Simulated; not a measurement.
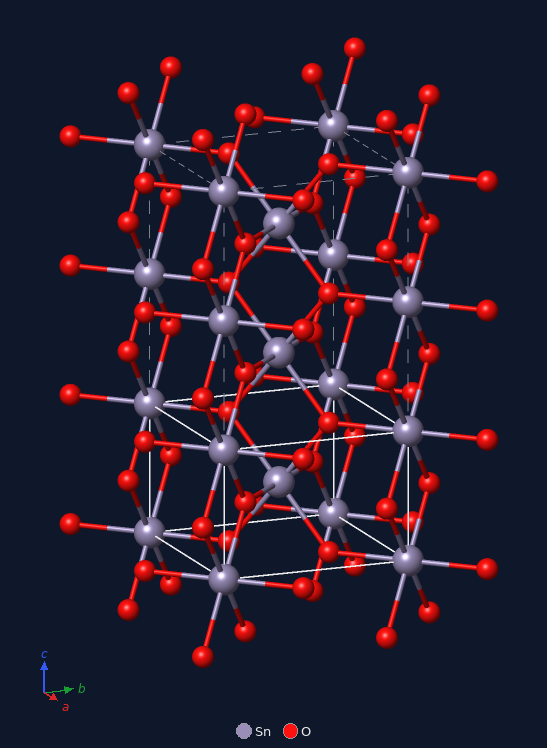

Crystal structure, ball-and-stick style, seen slightly off an axis. Shown are 1×1×3 repeats of the simulation cell, one of them outlined in solid lines. Some neighbours outside the box are added.

Input deck:
```yaml
crystal:
  lattice:
    - [4.7691164824, 0.0, 0.0]
    - [0.0, 4.7691164824, 0.0]
    - [0.0, 0.0, 3.2119769649]
  atoms:
    - { symbol: Sn, position: [0.5, 0.5, 0.5] }
    - { symbol: Sn, position: [0.0, 0.0, 0.0] }
    - { symbol: O, position: [0.1937244589, 0.8062755411, 0.5] }
    - { symbol: O, position: [0.8062755411, 0.1937244589, 0.5] }
    - { symbol: O, position: [0.3062755411, 0.3062755411, 0.0] }
    - { symbol: O, position: [0.6937244589, 0.6937244589, 0.0] }
kpoints:
  mp_grid: { grid: [4, 4, 6] }
hamiltonian:
  xc: pbesol
scf:
  occupations: { method: fixed }
phonons:
  method: dfpt
  dielectric: true
  qpoints: [[0, 0, 0]]
  rigid_motions: translations
```
Run as:
```sh
dft run input.yaml --threads 4 --pin off --max-ram 6451MiB --backend cpu --events-out ev --progress --plain --runs-dir out
```

Run with an electronic-structure code, DFT, PBEsol, plane waves, PAW and these settings: a 420 eV plane-wave basis, Brillouin-zone sampling on a 4×4×6 mesh, no spin polarisation.

Is the electronic structure metallic or gapped?

Answer. A semiconductor at this level, with a gap of 0.92 eV, direct.

How large is ε∞?

Answer. ε∞ averages 4.7.

Provenance: a structure listed in the Materials Project. Earlier steps of the study may have refined or changed the cell and positions. An electronic-structure calculation with the program was run on it.

Time and hardware: the PBEsol phonon run behind this needed 50 s on 4 threads of Arm Neoverse V1, with a peak memory of 0.87 GiB. The host was shared, and the program was a development build.
